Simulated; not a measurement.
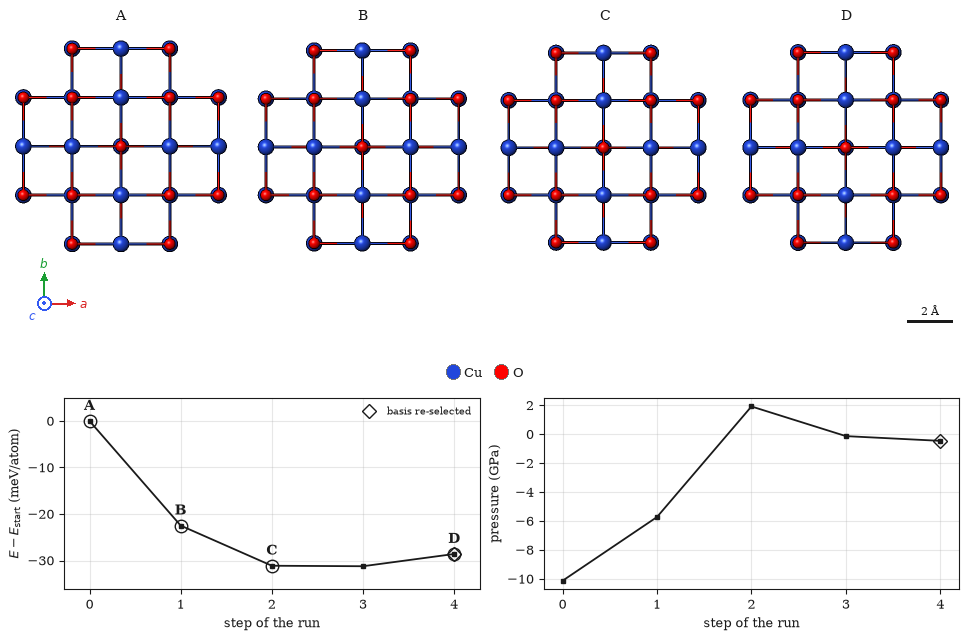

Frames of a relaxation of solid CuO (a generated structure, set up in Fm-3m) (coarse preliminary run), marked on the history of the run. A ball-and-stick model of the conventional cell (4 times the calculation's cell), seen along the c axis. Lengths and directions refer to the drawn axes.

Case: Ni → Cu on all its sites, cell and atoms relaxed.

All numbers below come from DFT PBE+U, scalar-relativistic, plane waves, PAW. Set-up: plane-wave cutoff 420 eV; k-point mesh 8 × 8 × 8; occupations gaussian; smearing width 0.1 eV; U Cu 4.0 eV; collinear spin; cell and atoms relaxed; force threshold 0.05 eV/Å; at most 60 steps.

Question: What happens along the run?

Answer: The atoms keep their places relative to the cell (all moves are under 0.005 Å). The volume changes by −7.5 %, with a = b = c 4.381 → 4.269 Å (−2.6 %). Near-neighbour distances that change, for instance: Cu–O 2.190 → 2.134 Å. The space group stays Fm-3m (No. 225). The energy falls by 28.6 meV per atom in 3 accepted moves (4 points after the start). All forces vanish by symmetry, so only the cell relaxes. Pressure: −10.13 GPa at the start and −0.46 GPa at the end. At 1 point the geometry stayed and the basis and grid were re-selected for the new cell (energy shift of 2.6 meV per atom at most each time). Energy changes below include the shifts from bases selected anew. From step 0 to 1: volume −3.9 %, energy −22.5 meV per atom. From step 1 to 2: volume −4.9 %, energy −8.6 meV per atom. From step 2 to 4: volume +1.2 %, energy +2.5 meV per atom.

Time and hardware: the PBE+U cell relaxation behind this (2 atoms in its input) took 28 s of wall time on one thread of Intel Xeon Platinum 8259CL (Skylake/Cascade Lake), with a peak memory of 0.37 GiB. The command was `dft run input.yaml --threads 1 --pin off --max-ram 2560MiB --backend cpu --events-out ev --progress --plain --runs-dir out`. The host was shared, and the program was a development build.
